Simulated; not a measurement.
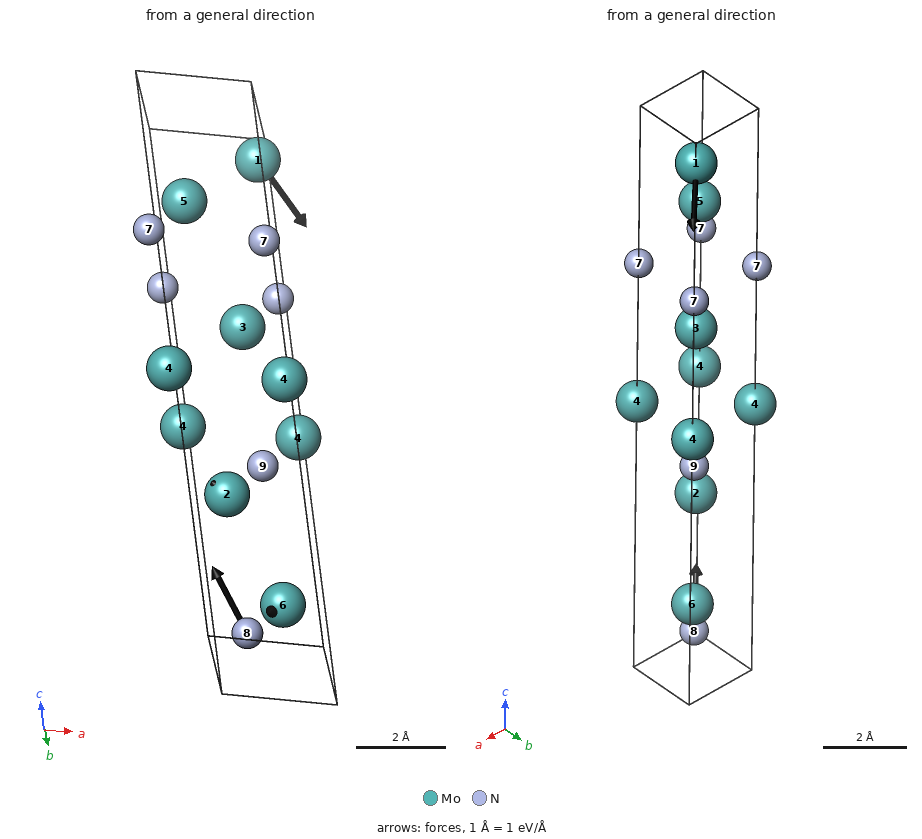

Spheres-only drawing of the structure, looking from two general directions. Lines trace the edges of the simulation cell. The arrows are the computed forces on the atoms.

System: Mo2N. Level of theory: DFT PBEsol, scalar-relativistic, plane waves, PAW. Settings were a basis cut at 420 eV, a 19×19×4 mesh of k-points, Gaussian smearing of 0.15 eV, no spin polarisation.

Are the forces small enough to call this converged?

Answer. No. The atoms still feel forces of up to about 1.5 eV/Å, far above a usual threshold of 0.01 to 0.03 eV/Å.

The structure was taken from a structure listed in the Materials Project. The cell was then strained or its atoms displaced on purpose. It was run through an electronic-structure code as a DFT input.

Time and hardware: the PBEsol single point behind this (9 atoms in its input) took 46 s of wall time on 2 threads of Intel Xeon 6975P-C (Granite Rapids), with a peak memory of 1.7 GiB. The host was shared with other jobs. The program was a development build.
